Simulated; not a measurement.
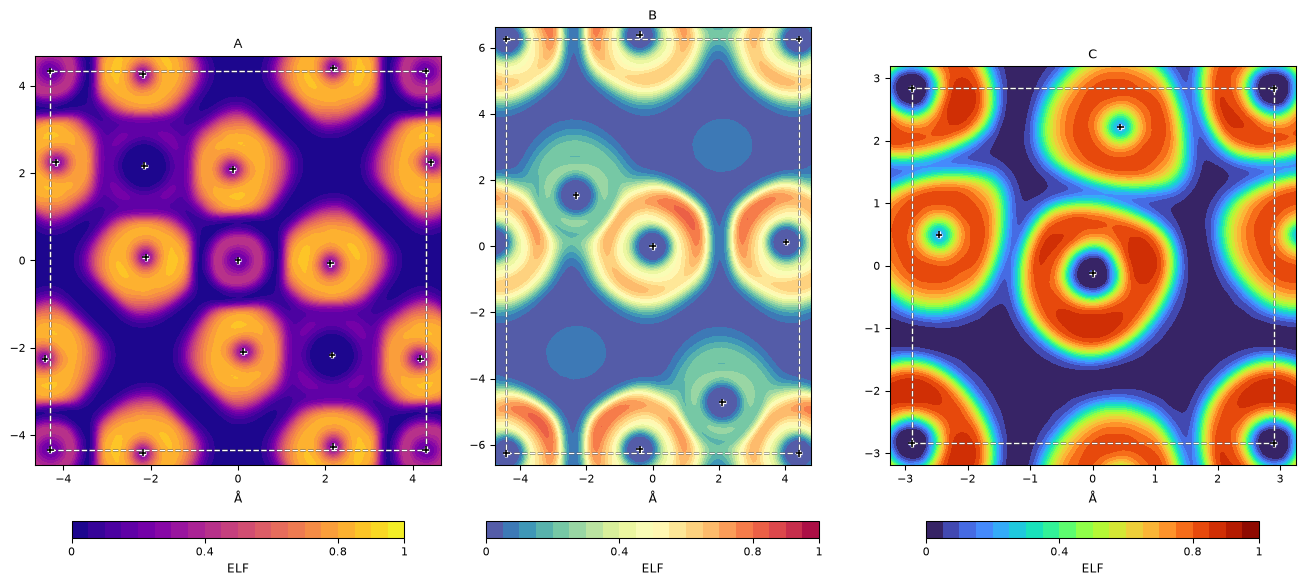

The ELF of 3 systems, each on a plane through atoms (crosses mark nuclei in the plane).

Theory: DFT, r2SCAN, plane waves, PAW.

System 1: Mg2SnO4, the (11̄0) plane of the conventional cell. Space group Imma; a cell that goes back to a database of computed crystals (as listed there, or changed since), not necessarily the ambient phase; started from the database structure prototype, which need not be the ambient phase.

System 2: In5CuTe8, the (001) plane of the conventional cell. Space group C2; a cell that goes back to a database of computed crystals (as listed there, or changed since), not necessarily the ambient phase; started from the database structure prototype, which need not be the ambient phase; computed without spin polarisation.

```yaml
crystal:
  lattice:
    - [8.84319, 0.00000, -0.00056]
    - [0.00000, 12.52658, 0.00000]
    - [-0.00987, 0.00000, 8.83676]
  atoms:
    - { symbol: In, position: [0.00000, 0.48960, 0.00000] }
    - { symbol: In, position: [0.50000, 0.98960, 0.00000] }
    - { symbol: In, position: [0.00000, 0.00970, 0.50000] }
    - { symbol: In, position: [0.50000, 0.50970, 0.50000] }
    - { symbol: In, position: [0.00000, 0.49952, 0.50000] }
    - { symbol: In, position: [0.50000, 0.99952, 0.50000] }
    - { symbol: In, position: [0.26174, 0.74984, 0.24135] }
    - { symbol: In, position: [0.76174, 0.24984, 0.24135] }
    - { symbol: In, position: [0.23826, 0.24984, 0.75865] }
    - { symbol: In, position: [0.73826, 0.74984, 0.75865] }
    - { symbol: Cu, position: [0.00000, 0.00093, 0.00000] }
    - { symbol: Cu, position: [0.50000, 0.50093, 0.00000] }
    - { symbol: Te, position: [0.26873, 0.37399, 0.01958] }
    - { symbol: Te, position: [0.76873, 0.87399, 0.01958] }
    - { symbol: Te, position: [0.24795, 0.86277, 0.52344] }
    - { symbol: Te, position: [0.74795, 0.36277, 0.52344] }
    - { symbol: Te, position: [0.23127, 0.87399, 0.98042] }
    - { symbol: Te, position: [0.73127, 0.37399, 0.98042] }
    - { symbol: Te, position: [0.25205, 0.36277, 0.47656] }
    - { symbol: Te, position: [0.75205, 0.86277, 0.47656] }
    - { symbol: Te, position: [0.47625, 0.62666, 0.76778] }
    - { symbol: Te, position: [0.97625, 0.12666, 0.76778] }
    - { symbol: Te, position: [0.47928, 0.13687, 0.24761] }
    - { symbol: Te, position: [0.97928, 0.63687, 0.24761] }
    - { symbol: Te, position: [0.02375, 0.12666, 0.23222] }
    - { symbol: Te, position: [0.52375, 0.62666, 0.23222] }
    - { symbol: Te, position: [0.02072, 0.63687, 0.75239] }
    - { symbol: Te, position: [0.52072, 0.13687, 0.75239] }
```

System 3: LaScO3, the (010) plane of the conventional cell. Space group Pnma; a cell that goes back to a database of computed crystals (as listed there, or changed since), not necessarily the ambient phase; started from the database structure prototype, which need not be the ambient phase.

```xyz
20
Lattice="5.7959 0.0000 0.0000 0.0000 8.0961 0.0000 0.0000 0.0000 5.6784" Properties=species:S:1:pos:R:3 pbc="T T T"
La    5.5414    2.0240    0.0620
La    3.1525    6.0721    2.9012
La    2.6435    2.0240    2.7772
La    0.2545    6.0721    5.6164
Sc    2.8980    0.0000    0.0000
Sc    0.0000    0.0000    2.8392
Sc    0.0000    4.0480    2.8392
Sc    2.8980    4.0480    0.0000
O     3.0843    2.0240    5.1220
O     5.6096    6.0721    2.2828
O     0.1863    2.0240    3.3956
O     2.7116    6.0721    0.5564
O     1.7146    7.6740    3.9992
O     1.1833    0.4220    1.1600
O     4.6126    4.4701    4.5183
O     4.0813    3.6260    1.6792
O     4.0813    0.4220    1.6792
O     4.6126    7.6740    4.5183
O     1.1833    3.6260    1.1600
O     1.7146    4.4701    3.9992
```

> Which map belongs to which system?

Panel A is system 1, Mg2SnO4: the plane holds Mg, Sn and O. Sn–O (2.03 Å): the ELF peaks at about 0.80 in the valence shell of O, 0.6 Å from its nucleus, and is about 0.25 at the midpoint; no shared electron pair shows on this line. Panel B is system 2, In5CuTe8: the plane holds In and Te. In–Te (2.79 Å): the ELF peaks at about 0.70 in the valence shell of Te, 1.3 Å from its nucleus, and is about 0.65 at the midpoint. Panel C is system 3, LaScO3: the plane holds La and O. La–O (2.39 Å): the ELF is about 0.25 at the midpoint: an ionic contact with no shared pair.

Wall time of the runs: r2SCAN single point (14 atoms), 14 s on one NVIDIA H100 GPU, with 2 threads; r2SCAN relaxation (2 runs, 14 to 20 atoms), 39 to 45 s each on one NVIDIA H100 GPU, with 2 to 4 threads. They ran on one NVIDIA H100 GPU, with 2 to 4 threads of AMD EPYC 7R13 (Zen 3). Each time covers all that its run computed. The hosts were shared, and the program was a development build.
